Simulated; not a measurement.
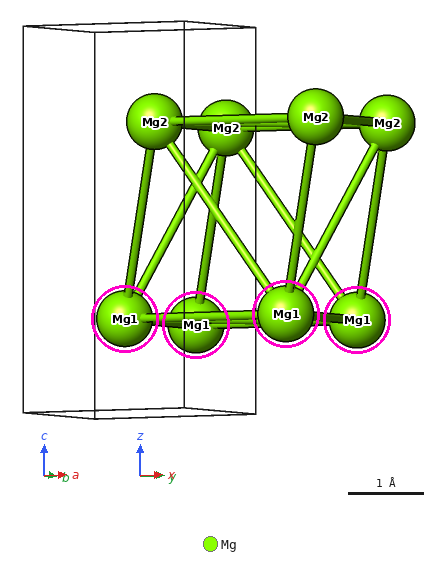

Solid Mg (P6_3/mmc): Mg1 (one in each cell of 2 atoms) is moved over the plane of the Cartesian directions [1 1 0] and z, all else fixed. The picture shows the reference cell. The ringed atoms are those of the scanned coordinate. Style: ball-and-stick. Shown: the cell of the calculation, repeated 2 × 2 × 1 with one cell outlined, nearly along the normal of the scanned plane.

Computed with DFT PBE, scalar-relativistic, plane waves, PAW. Set-up: plane-wave cutoff 420 eV; k-point mesh 18 × 18 × 10; occupations gaussian; smearing width 0.15 eV; no spin polarisation. Energies (free energies at the smearing named) are counted from the cell as listed in its source, which wasn't relaxed.

```xyz
2
Lattice="3.2093 0.0000 0.0000 -1.6046 2.7793 0.0000 0.0000 0.0000 5.2103" Properties=species:S:1:pos:R:3 pbc="T T T"
Mg    0.0000    1.8529    1.3026
Mg    1.6046    0.9264    3.9077
```

### What energies does the calculation give on a grid with rows −0.30, −0.15, 0.00, 0.15, 0.30 and columns −0.30, −0.15, 0.00, 0.15, 0.30 (displacement along [1 1 0] (Å); displacement along z (Å))?

Rows: displacement along [1 1 0] (Å); columns: displacement along z (Å); values in meV/cell.

```
       −0.30  −0.15  0.00  0.15   0.30
−0.30  164.5   65.9  34.0  65.9  164.5
−0.15  131.2   38.2   8.1  38.2  131.2
 0.00  120.7   29.6   0.0  29.6  120.7
 0.15  129.7   37.0   7.0  37.0  129.7
 0.30  153.2   56.6  25.3  56.6  153.2
```

In pairs of (displacement along [1 1 0] (Å); displacement along z (Å)): the lowest computed point lies at (0.00, 0.00) (0.0 meV/cell), the highest at (−0.30, −0.30), (−0.30, 0.30) (164.5 meV/cell).  Over the ranges scanned the energy rises more along the second axis, the displacement along z.

As a map, interpolated between the computed points (dots):

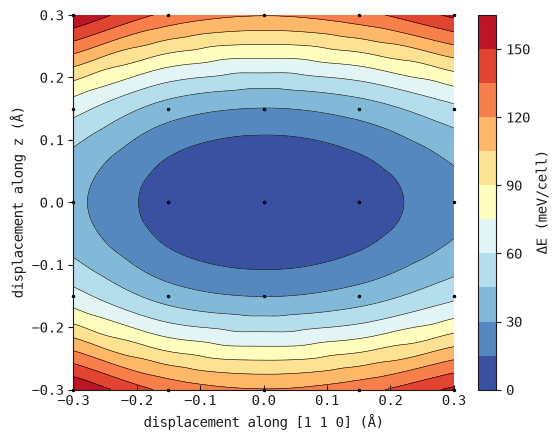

Time and hardware: 15 of the runs behind this (PBE single point; inputs of 2 atoms) took 4.7 to 39 s of wall time each (median 27 s), on one thread of Arm Neoverse V1 or virtual AMD Turin (Zen 5). Launch command: `dft run input.yaml --threads 1 --pin off --max-ram 2560MiB --backend cpu --events-out ev --progress --plain --runs-dir out`. The hosts were shared with other jobs. The program was a development build.
